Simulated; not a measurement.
# Al₈GaN₈: molecular dynamics (part 1 of 5)

System: Al₈GaN₈ (defect cell, 17 atoms in the cell).
Method: DFT PBE-D3(BJ), scalar-relativistic, plane waves, PAW, PAW set soft_1, no spin polarisation.

The structure derives from a Materials Project entry. It belongs to a series of runs on one base structure; here: dynamics from the start.

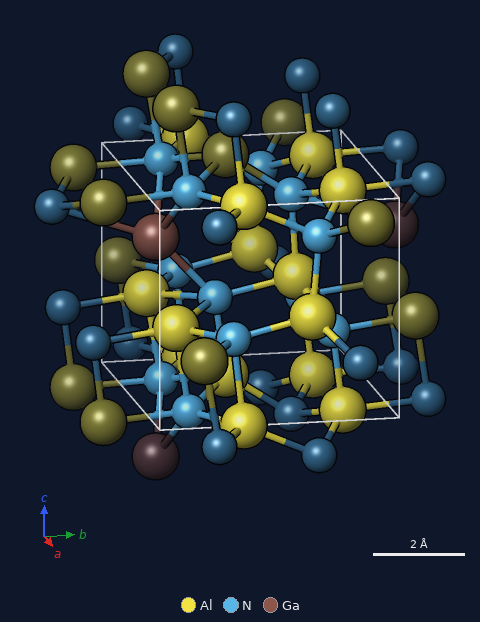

**Figure 1.** The input geometry (ball-and-stick view of the cell of the calculation, seen slightly off an axis; neighbours outside the cell are drawn fainter).

**Input file**
```yaml
accuracy: low
crystal:
  lattice:
    - [-3.128588, -5.418874, 0.0]
    - [4.692882, -2.709437, 0.0]
    - [0.0, 0.0, 5.016955]
  atoms:
    - { symbol: Al, position: [0.49934023, 0.69226674, 0.50793652] }
    - { symbol: Al, position: [0.49934854, 0.39563522, 1.07932029] }
    - { symbol: "N", position: [0.49941883, 0.67062465, 0.88159723] }
    - { symbol: "N", position: [0.49923151, 0.35221309, 0.43140416] }
    - { symbol: Al, position: [0.24308905, 0.12763856, 0.38213345] }
    - { symbol: Al, position: [0.24156765, 0.82316651, 0.971576] }
    - { symbol: "N", position: [0.26284392, 0.1849969, 0.99397326] }
    - { symbol: "N", position: [0.23902099, 0.78026084, 0.33610098] }
    - { symbol: Al, position: [-0.00065602, 0.63752234, 0.48071783] }
    - { symbol: Al, position: [-0.00062647, 0.35048248, 1.00075147] }
    - { symbol: "N", position: [-0.00055717, 0.66600696, 0.84812289] }
    - { symbol: "N", position: [-0.00068522, 0.30861767, 0.39769117] }
    - { symbol: Al, position: [0.75559608, 0.12753404, 0.38214686] }
    - { symbol: Al, position: [0.75728198, 0.82315655, 0.97152146] }
    - { symbol: "N", position: [0.73589811, 0.18504658, 0.99407568] }
    - { symbol: "N", position: [0.75964121, 0.78015199, 0.33602736] }
    - { symbol: Ga, position: [0.49943256, 0.10415259, 0.71952959] }
basis:
  ecutwfc: 420.0
kpoints:
  mp_grid: { grid: [2, 3, 3] }
hamiltonian:
  xc: pbe
  dispersion: d3bj
  pseudopotentials: { kind: paw, paw: { folder: soft_1 } }
scf:
  occupations: { method: fermi_dirac, width: 0.1 }
  lower_state_search: "off"
md:
  timestep: 1
  n_steps: 100
  ensemble: nvt_nose_hoover
  temperature: 1200.0
  initial_velocities: maxwell_boltzmann
  seed: 650160
  nose_hoover: { tau: 200.0, chain_length: 3 }
```

Hardware: 1 thread of Arm Neoverse V2, 24 GiB of memory available, shared host.

Launched with:
```bash
dft run input.yaml --threads 1 --pin off --max-ram 3072MiB --backend cpu --events-out ev --progress --plain --runs-dir out
```

**The program's output**
```
Warning: md: disabling space-group detection — thermal motion breaks the input geometry's symmetry, so no spatial operation reduces the k-mesh or symmetrises the density; time reversal is kept, so that k and −k are solved as one point where they differ and the mesh holds both, and exact exchange and, on two spinor components, a DFT+U term hold to it where the run has them: on two components no moment then forms, and a state that bears one, which a typed moment (crystal.atoms[].spin; refused beside efield: under a hybrid functional) reaches, can lie lower, under hf by electronvolts; crystal.symmetry.detect: false (a key that needs symmetry detection or time reversal refuses this as the deck is read) with time_reversal: false beside it drops time reversal too
Engine: dft, aarch64-unknown-linux-gnu
Pseudopotentials: kind: paw
Pseudopotential: Al, paw, valence charge 3, recommended cutoff 420 eV (normal), [file]
Pseudopotential: N, paw, valence charge 5, recommended cutoff 420 eV (normal), [file]
Pseudopotential: Ga, paw, valence charge 13, recommended cutoff 420 eV (normal), [file]
Functional definition: PBE
  parameter kappa = 0.804
  parameter beta = 0.06672455060314922
  exchange = pbe_x(kappa = kappa, mu = beta*pi^2/3)
  correlation = pbe_c(beta = beta)
Crystal: 17 atoms, lattice volume = 170.109 Å³
Basis set: ecut = 420 eV, 3339 PW (Γ), exchange–correlation on 90×80×72 points (8 copies of the dense FFT grid, shifted against one another)
Bands: 56, of which v1, the nominal top of the filled ones, is band 39 counted from 1 (38 counted from 0)
Symmetry: 1 space group operations
k-points: 10 of 18 (time reversal used)
Non-local potential: Al, projectors of the file, l = 0: 2, l = 1: 2, l = 2: 1
Non-local potential: N, projectors of the file, l = 0: 2, l = 1: 2, l = 2: 1
Non-local potential: Ga, projectors of the file, l = 0: 2, l = 1: 2, l = 2: 3, l = 3: 1
PAW form: soft (Blöchl's): semilocal exchange-correlation on the pseudo side does not see the compensation charge
PAW one-centre angular grid: Al, 110 points (default); XC on 64 Gauss nodes
PAW one-centre angular grid: N, 110 points (default); XC on 64 Gauss nodes
PAW one-centre angular grid: Ga, 590 points (default); XC on 64 Gauss nodes
Initial density: superposition of atomic densities (chi_scale 0.1, normalization cell, long waves kept (reshape's long-wave potential 0.23 eV rms))
Initial wavefunctions: pseudopotential atomic-orbital guess
Functional: x = pbe(κ = 0.804, μ = 0.2195149727645171), c = pbe(β = 0.06672455060314922)
SCF iter   1: F=—  HF=-11183.863374 eV  |F-HF|=—  |Δ(HF+E_count)|=         —  Δρ=1.34e-1  dr2=3.71e1  ethr=3.10e-3  ⟨swp⟩=6.7  Hψ=2529  notcnv=0  defer=11
preconditioner: auto → Kerker (q_TF=auto, 2.391 Å⁻¹)  [metal: Δε(μ)=0.044 eV  Ē_g=15.326 eV  σ=0.100 eV  W_gap=0.11  n_scr=38 (ndim 8)  ℏωp=25.0 eV  f_vac=0.000  D(μ)=3.06/eV (n_scr^D=18)]
SCF iter   2: F=—  HF=-11174.064929 eV  |F-HF|=—  |Δ(HF+E_count)|=    9.80e0  Δρ=5.09e-2  dr2=6.07e0  ethr=3.10e-3  ⟨swp⟩=3.0  Hψ=1222  notcnv=0  defer=79
SCF iter   3: F=—  HF=-11172.547303 eV  |F-HF|=—  |Δ(HF+E_count)|=    1.52e0  Δρ=2.44e-2  dr2=1.65e0  ethr=3.10e-3  ⟨swp⟩=2.5  Hψ=929  notcnv=0  defer=79
SCF iter   4: F=—  HF=-11172.184115 eV  |F-HF|=—  |Δ(HF+E_count)|=   3.63e-1  Δρ=7.20e-3  dr2=1.14e-1  ethr=2.15e-3  ⟨swp⟩=3.3  Hψ=1057  notcnv=0  defer=65
SCF iter   5: F=—  HF=-11172.166887 eV  |F-HF|=—  |Δ(HF+E_count)|=   1.72e-2  Δρ=3.18e-3  dr2=4.51e-2  ethr=1.48e-4  ⟨swp⟩=2.6  Hψ=1074  notcnv=0  defer=55
SCF iter   6: F=—  HF=-11172.150173 eV  |F-HF|=—  |Δ(HF+E_count)|=   1.67e-2  Δρ=1.31e-3  dr2=9.95e-3  ethr=5.86e-5  ⟨swp⟩=2.0  Hψ=948  notcnv=0  defer=55
SCF iter   7: F=—  HF=-11172.148039 eV  |F-HF|=—  |Δ(HF+E_count)|=   2.13e-3  Δρ=6.37e-4  dr2=1.28e-3  ethr=1.29e-5  ⟨swp⟩=2.3  Hψ=870  notcnv=0  defer=55
SCF iter   8: F=—  HF=-11172.147739 eV  |F-HF|=—  |Δ(HF+E_count)|=   3.00e-4  Δρ=2.15e-4  dr2=1.18e-4  ethr=1.67e-6  ⟨swp⟩=2.0  Hψ=730  notcnv=0  defer=55
SCF iter   9: F=—  HF=-11172.147721 eV  |F-HF|=—  |Δ(HF+E_count)|=   1.81e-5  Δρ=6.95e-5  dr2=1.45e-5  ethr=1.53e-7  ⟨swp⟩=2.8  Hψ=946  notcnv=0  defer=55
SCF iter  10: F=—  HF=-11172.147991 eV  |F-HF|=—  |Δ(HF+E_count)|=   2.71e-4  Δρ=3.04e-5  dr2=2.12e-6  ethr=1.89e-8  ⟨swp⟩=2.0  Hψ=866  notcnv=0  defer=55
SCF iter  11: F=—  HF=-11172.147991 eV  |F-HF|=—  |Δ(HF+E_count)|=   7.62e-8  Δρ=1.67e-5  dr2=4.56e-7  ethr=2.75e-9  ⟨swp⟩=2.0  Hψ=861  notcnv=0  defer=55
SCF iter  12: F=—  HF=-11172.147991 eV  |F-HF|=—  |Δ(HF+E_count)|=   3.69e-8  Δρ=5.26e-6  dr2=7.55e-8  ethr=5.92e-10  ⟨swp⟩=2.1  Hψ=862  notcnv=0  defer=55
SCF iter  13: F=-11172.147991 eV  HF=-11172.147991 eV  |F-HF|=1.12e-8  |Δ(HF+E_count)|=   1.67e-9  Δρ=2.48e-6  dr2=1.69e-8  ethr=2.21e-11  ⟨swp⟩=4.0  Hψ=1626  notcnv=0
SCF 1 converged in 13 iterations: F = -11172.147991 eV  dr2 = 1.69e-8
  greatest PAW one-centre occupation: 0.995 electrons in one spin orbital (limit 2), on the Ga atom at site 16 (counted from 0), in its partial waves of l = 2
md step     0: t =     0.00 fs  T =  1200.0 K  F+E_penalty+E_count = -11172.14799121 eV  E_kin = 2.481792 eV  conserved = -11169.66619923 eV  (13 SCF iters)
Initial density: handed on by an earlier stage of this run
Initial wavefunctions: those handed on with the density
iter 1 solved again at ethr=2.35e-5 eV; its pass at ethr=3.10e-3 eV (dr2=1.81e-2 eV) is discarded
SCF iter   1: F=—  HF=-11172.128252 eV  |F-HF|=—  |Δ(HF+E_count)|=         —  Δρ=2.71e-3  dr2=1.75e-2  ethr=2.35e-5  ⟨swp⟩=2.4  Hψ=2464  notcnv=0
preconditioner: auto → Kerker (q_TF=auto, 2.391 Å⁻¹)  [metal: Δε(μ)=0.080 eV  Ē_g=13.967 eV  σ=0.100 eV  W_gap=0.20  n_scr=38 (ndim 8)  ℏωp=25.0 eV  f_vac=0.000  D(μ)=2.32/eV (n_scr^D=10)]
SCF iter   2: F=—  HF=-11172.124459 eV  |F-HF|=—  |Δ(HF+E_count)|=   3.79e-3  Δρ=1.46e-3  dr2=5.88e-3  ethr=2.27e-5  ⟨swp⟩=1.0  Hψ=560  notcnv=0
SCF iter   3: F=—  HF=-11172.122728 eV  |F-HF|=—  |Δ(HF+E_count)|=   1.73e-3  Δρ=4.05e-4  dr2=5.01e-4  ethr=7.64e-6  ⟨swp⟩=2.2  Hψ=791  notcnv=0
SCF iter   4: F=—  HF=-11172.122616 eV  |F-HF|=—  |Δ(HF+E_count)|=   1.12e-4  Δρ=1.51e-4  dr2=7.66e-5  ethr=6.50e-7  ⟨swp⟩=2.1  Hψ=855  notcnv=0
SCF iter   5: F=—  HF=-11172.122915 eV  |F-HF|=—  |Δ(HF+E_count)|=   3.00e-4  Δρ=8.13e-5  dr2=1.49e-5  ethr=9.95e-8  ⟨swp⟩=2.0  Hψ=927  notcnv=0
SCF iter   6: F=—  HF=-11172.122908 eV  |F-HF|=—  |Δ(HF+E_count)|=   7.65e-6  Δρ=3.87e-5  dr2=5.73e-6  ethr=1.93e-8  ⟨swp⟩=2.0  Hψ=936  notcnv=0
SCF iter   7: F=—  HF=-11172.122906 eV  |F-HF|=—  |Δ(HF+E_count)|=   1.30e-6  Δρ=1.61e-5  dr2=8.33e-7  ethr=7.45e-9  ⟨swp⟩=2.0  Hψ=872  notcnv=0
SCF iter   8: F=—  HF=-11172.122906 eV  |F-HF|=—  |Δ(HF+E_count)|=   1.58e-7  Δρ=6.52e-6  dr2=9.99e-8  ethr=1.08e-9  ⟨swp⟩=2.4  Hψ=837  notcnv=0
SCF iter   9: F=-11172.122906 eV  HF=-11172.122906 eV  |F-HF|=4.23e-9  |Δ(HF+E_count)|=   9.30e-9  Δρ=2.01e-6  dr2=9.69e-9  ethr=2.21e-11  ⟨swp⟩=2.8  Hψ=1917  notcnv=0
SCF 2 converged in 9 iterations: F = -11172.122906 eV  dr2 = 9.69e-9
md step     1: t =     1.00 fs  T =  1188.0 K  F+E_penalty+E_count = -11172.12290609 eV  E_kin = 2.456881 eV  conserved = -11169.66602518 eV  (9 SCF iters)
[... from here on the SCF iterations and repeated set-up lines of each step are left out, up to the last step ...]
md step     2: t =     2.00 fs  T =  1154.0 K  F+E_penalty+E_count = -11172.05227142 eV  E_kin = 2.386584 eV  conserved = -11169.66568939 eV  (9 SCF iters)
md step     3: t =     3.00 fs  T =  1100.5 K  F+E_penalty+E_count = -11171.94117876 eV  E_kin = 2.275967 eV  conserved = -11169.66521961 eV  (9 SCF iters)
md step     4: t =     4.00 fs  T =  1031.0 K  F+E_penalty+E_count = -11171.79691502 eV  E_kin = 2.132290 eV  conserved = -11169.66464840 eV  (9 SCF iters)
md step     5: t =     5.00 fs  T =   949.9 K  F+E_penalty+E_count = -11171.62843445 eV  E_kin = 1.964472 eV  conserved = -11169.66401389 eV  (4 SCF iters)
md step     6: t =     6.00 fs  T =   861.9 K  F+E_penalty+E_count = -11171.44575718 eV  E_kin = 1.782498 eV  conserved = -11169.66335648 eV  (4 SCF iters)
md step     7: t =     7.00 fs  T =   772.1 K  F+E_penalty+E_count = -11171.25930333 eV  E_kin = 1.596747 eV  conserved = -11169.66271824 eV  (3 SCF iters)
md step     8: t =     8.00 fs  T =   685.3 K  F+E_penalty+E_count = -11171.07918498 eV  E_kin = 1.417287 eV  conserved = -11169.66214445 eV  (3 SCF iters)
md step     9: t =     9.00 fs  T =   605.9 K  F+E_penalty+E_count = -11170.91449845 eV  E_kin = 1.253172 eV  conserved = -11169.66167638 eV  (3 SCF iters)
md step    10: t =    10.00 fs  T =   537.6 K  F+E_penalty+E_count = -11170.77267780 eV  E_kin = 1.111804 eV  conserved = -11169.66134533 eV  (8 SCF iters)
md step    11: t =    11.00 fs  T =   482.8 K  F+E_penalty+E_count = -11170.65898485 eV  E_kin = 0.998422 eV  conserved = -11169.66117055 eV  (4 SCF iters)
md step    12: t =    12.00 fs  T =   442.8 K  F+E_penalty+E_count = -11170.57620136 eV  E_kin = 0.915806 eV  conserved = -11169.66115590 eV  (3 SCF iters)
md step    13: t =    13.00 fs  T =   417.9 K  F+E_penalty+E_count = -11170.52456446 eV  E_kin = 0.864206 eV  conserved = -11169.66128965 eV  (3 SCF iters)
md step    14: t =    14.00 fs  T =   406.9 K  F+E_penalty+E_count = -11170.50194830 eV  E_kin = 0.841524 eV  conserved = -11169.66154631 eV  (4 SCF iters)
md step    15: t =    15.00 fs  T =   407.9 K  F+E_penalty+E_count = -11170.50425739 eV  E_kin = 0.843704 eV  conserved = -11169.66189174 eV  (3 SCF iters)
md step    16: t =    16.00 fs  T =   418.4 K  F+E_penalty+E_count = -11170.52596633 eV  E_kin = 0.865266 eV  conserved = -11169.66228729 eV  (3 SCF iters)
md step    17: t =    17.00 fs  T =   435.1 K  F+E_penalty+E_count = -11170.56072904 eV  E_kin = 0.899906 eV  conserved = -11169.66269451 eV  (3 SCF iters)
md step    18: t =    18.00 fs  T =   455.0 K  F+E_penalty+E_count = -11170.60198605 eV  E_kin = 0.941105 eV  conserved = -11169.66308011 eV  (3 SCF iters)
md step    19: t =    19.00 fs  T =   475.1 K  F+E_penalty+E_count = -11170.64351598 eV  E_kin = 0.982671 eV  conserved = -11169.66341536 eV  (4 SCF iters)
md step    20: t =    20.00 fs  T =   492.8 K  F+E_penalty+E_count = -11170.67989748 eV  E_kin = 1.019207 eV  conserved = -11169.66367705 eV  (9 SCF iters)
md step    21: t =    21.00 fs  T =   506.0 K  F+E_penalty+E_count = -11170.70686556 eV  E_kin = 1.046462 eV  conserved = -11169.66385180 eV  (4 SCF iters)
md step    22: t =    22.00 fs  T =   513.3 K  F+E_penalty+E_count = -11170.72155734 eV  E_kin = 1.061574 eV  conserved = -11169.66393250 eV  (3 SCF iters)
md step    23: t =    23.00 fs  T =   514.1 K  F+E_penalty+E_count = -11170.72264185 eV  E_kin = 1.063209 eV  conserved = -11169.66391769 eV  (3 SCF iters)
md step    24: t =    24.00 fs  T =   508.4 K  F+E_penalty+E_count = -11170.71032419 eV  E_kin = 1.051556 eV  conserved = -11169.66381695 eV  (4 SCF iters)
md step    25: t =    25.00 fs  T =   497.2 K  F+E_penalty+E_count = -11170.68621538 eV  E_kin = 1.028202 eV  conserved = -11169.66364691 eV  (4 SCF iters)
md step    26: t =    26.00 fs  T =   481.5 K  F+E_penalty+E_count = -11170.65306544 eV  E_kin = 0.995866 eV  conserved = -11169.66343100 eV  (4 SCF iters)
md step    27: t =    27.00 fs  T =   463.2 K  F+E_penalty+E_count = -11170.61437897 eV  E_kin = 0.958020 eV  conserved = -11169.66319916 eV  (3 SCF iters)
md step    28: t =    28.00 fs  T =   444.1 K  F+E_penalty+E_count = -11170.57396160 eV  E_kin = 0.918434 eV  conserved = -11169.66298000 eV  (3 SCF iters)
md step    29: t =    29.00 fs  T =   425.9 K  F+E_penalty+E_count = -11170.53547334 eV  E_kin = 0.880747 eV  conserved = -11169.66279564 eV  (3 SCF iters)
md step    30: t =    30.00 fs  T =   410.1 K  F+E_penalty+E_count = -11170.50207648 eV  E_kin = 0.848110 eV  conserved = -11169.66265636 eV  (9 SCF iters)
md step    31: t =    31.00 fs  T =   397.9 K  F+E_penalty+E_count = -11170.47624349 eV  E_kin = 0.822999 eV  conserved = -11169.66256199 eV  (4 SCF iters)
md step    32: t =    32.00 fs  T =   390.3 K  F+E_penalty+E_count = -11170.45974411 eV  E_kin = 0.807198 eV  conserved = -11169.66250380 eV  (4 SCF iters)
md step    33: t =    33.00 fs  T =   387.7 K  F+E_penalty+E_count = -11170.45376900 eV  E_kin = 0.801917 eV  conserved = -11169.66246915 eV  (3 SCF iters)
md step    34: t =    34.00 fs  T =   390.7 K  F+E_penalty+E_count = -11170.45910091 eV  E_kin = 0.807955 eV  conserved = -11169.66245019 eV  (3 SCF iters)
md step    35: t =    35.00 fs  T =   399.3 K  F+E_penalty+E_count = -11170.47622792 eV  E_kin = 0.825812 eV  conserved = -11169.66244677 eV  (4 SCF iters)
md step    36: t =    36.00 fs  T =   413.7 K  F+E_penalty+E_count = -11170.50531724 eV  E_kin = 0.855654 eV  conserved = -11169.66247022 eV  (4 SCF iters)
md step    37: t =    37.00 fs  T =   433.8 K  F+E_penalty+E_count = -11170.54603275 eV  E_kin = 0.897136 eV  conserved = -11169.66254111 eV  (3 SCF iters)
md step    38: t =    38.00 fs  T =   458.9 K  F+E_penalty+E_count = -11170.59724625 eV  E_kin = 0.949124 eV  conserved = -11169.66267989 eV  (4 SCF iters)
md step    39: t =    39.00 fs  T =   488.1 K  F+E_penalty+E_count = -11170.65675506 eV  E_kin = 1.009414 eV  conserved = -11169.66289816 eV  (2 SCF iters)
md step    40: t =    40.00 fs  T =   519.6 K  F+E_penalty+E_count = -11170.72113940 eV  E_kin = 1.074603 eV  conserved = -11169.66318857 eV  (9 SCF iters)
md step    41: t =    41.00 fs  T =   551.3 K  F+E_penalty+E_count = -11170.78586826 eV  E_kin = 1.140191 eV  conserved = -11169.66352642 eV  (4 SCF iters)
md step    42: t =    42.00 fs  T =   580.7 K  F+E_penalty+E_count = -11170.84569097 eV  E_kin = 1.200965 eV  conserved = -11169.66387229 eV  (4 SCF iters)
md step    43: t =    43.00 fs  T =   605.2 K  F+E_penalty+E_count = -11170.89526943 eV  E_kin = 1.251631 eV  conserved = -11169.66417707 eV  (3 SCF iters)
md step    44: t =    44.00 fs  T =   622.6 K  F+E_penalty+E_count = -11170.92993057 eV  E_kin = 1.287549 eV  conserved = -11169.66439418 eV  (4 SCF iters)
md step    45: t =    45.00 fs  T =   631.2 K  F+E_penalty+E_count = -11170.94639210 eV  E_kin = 1.305457 eV  conserved = -11169.66448627 eV  (4 SCF iters)
md step    46: t =    46.00 fs  T =   630.5 K  F+E_penalty+E_count = -11170.94332677 eV  E_kin = 1.304025 eV  conserved = -11169.66443275 eV  (3 SCF iters)
md step    47: t =    47.00 fs  T =   620.9 K  F+E_penalty+E_count = -11170.92167291 eV  E_kin = 1.284171 eV  conserved = -11169.66423211 eV  (3 SCF iters)
md step    48: t =    48.00 fs  T =   604.0 K  F+E_penalty+E_count = -11170.88464812 eV  E_kin = 1.249073 eV  conserved = -11169.66390204 eV  (4 SCF iters)
md step    49: t =    49.00 fs  T =   582.1 K  F+E_penalty+E_count = -11170.83746350 eV  E_kin = 1.203891 eV  conserved = -11169.66347857 eV  (4 SCF iters)
md step    50: t =    50.00 fs  T =   558.6 K  F+E_penalty+E_count = -11170.78676683 eV  E_kin = 1.155212 eV  conserved = -11169.66301046 eV  (9 SCF iters)
md step    51: t =    51.00 fs  T =   536.8 K  F+E_penalty+E_count = -11170.73986727 eV  E_kin = 1.110287 eV  conserved = -11169.66255610 eV  (4 SCF iters)
md step    52: t =    52.00 fs  T =   520.3 K  F+E_penalty+E_count = -11170.70382577 eV  E_kin = 1.076125 eV  conserved = -11169.66217589 eV  (4 SCF iters)
md step    53: t =    53.00 fs  T =   511.8 K  F+E_penalty+E_count = -11170.68452715 eV  E_kin = 1.058575 eV  conserved = -11169.66192195 eV  (3 SCF iters)
md step    54: t =    54.00 fs  T =   513.3 K  F+E_penalty+E_count = -11170.68587348 eV  E_kin = 1.061530 eV  conserved = -11169.66183009 eV  (4 SCF iters)
md step    55: t =    55.00 fs  T =   525.3 K  F+E_penalty+E_count = -11170.70923737 eV  E_kin = 1.086381 eV  conserved = -11169.66191145 eV  (4 SCF iters)
md step    56: t =    56.00 fs  T =   547.3 K  F+E_penalty+E_count = -11170.75327596 eV  E_kin = 1.131832 eV  conserved = -11169.66215213 eV  (3 SCF iters)
```

The PBE-D3(BJ) dynamics run behind this (17 atoms in its input) took 8.7 min (wall time) on one thread of Arm Neoverse V2. The machine was shared, and the program was a development build.
